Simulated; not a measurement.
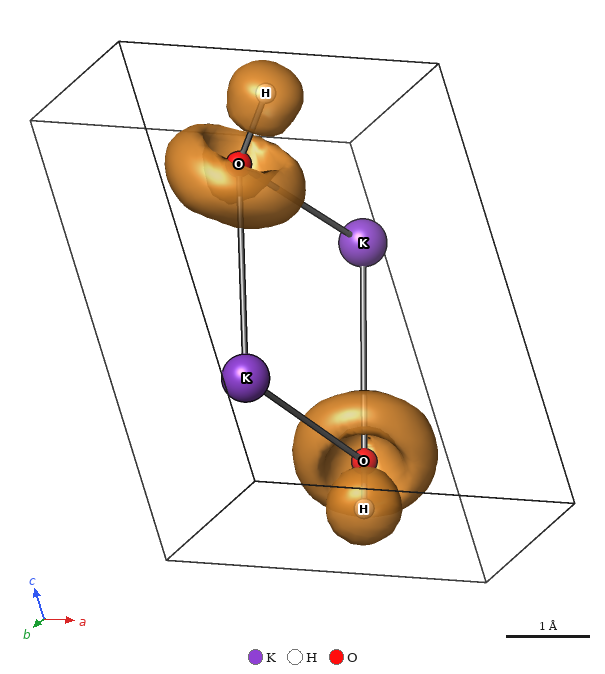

*KHO. Isosurface of the ELF at 0.8 (orange), seen at an oblique angle. Core shells and regions of very low density are left out. Sticks mark near contacts.*

Space group P2₁; a cell that goes back to a database of computed crystals (as listed there, or changed since), not necessarily the ambient phase; started from the database_4 prototype, which need not be the ambient phase.

These are results of an electronic-structure code, DFT PBE, scalar-relativistic, plane waves, PAW, not measurements.

In a PAW calculation such maps are meaningful between the atoms, not at the nuclei.

```cif
data_structure
_symmetry_space_group_name_H-M 'P 1'
_symmetry_Int_Tables_number 1
_cell_length_a 4.0315
_cell_length_b 4.0011
_cell_length_c 5.6610
_cell_angle_alpha 90.000
_cell_angle_beta 107.637
_cell_angle_gamma 90.000
_cell_volume 87.02
loop_
_atom_site_label
_atom_site_type_symbol
_atom_site_fract_x
_atom_site_fract_y
_atom_site_fract_z
_atom_site_occupancy
K1 K 0.15543 0.23021 0.28382 1
K2 K 0.84457 0.73021 0.71618 1
H1 H 0.45800 0.10961 0.92512 1
H2 H 0.54200 0.60961 0.07488 1
O1 O 0.35594 0.26076 0.78568 1
O2 O 0.64406 0.76076 0.21432 1
```

Q: Describe the localisation domains.

A: At this value the surface marks out two regions around hydrogen nuclei and two regions wrapped around O (the valence shell of each), counted in one cell of 6 atoms. Any copies at cell faces, edges or corners count once. Profiles from the grid: O–H (0.98 Å): the ELF climbs to about 1 towards the hydrogen, as it does in any bond to H: a covalent bond by its length. K–O (2.71 Å): the ELF is about 0.05 at the midpoint; a closed-shell, largely ionic contact.

The PBE cell relaxation behind this (6 atoms in its input) took 2.5 min (wall time) on one thread of Intel Xeon 6975P-C (Granite Rapids), with a peak memory of 0.49 GiB. Command: `dft run input.yaml --threads 1 --pin off --max-ram 2560MiB --backend cpu --events-out ev --progress --plain --runs-dir out`. The host was shared, and the program was a development build.
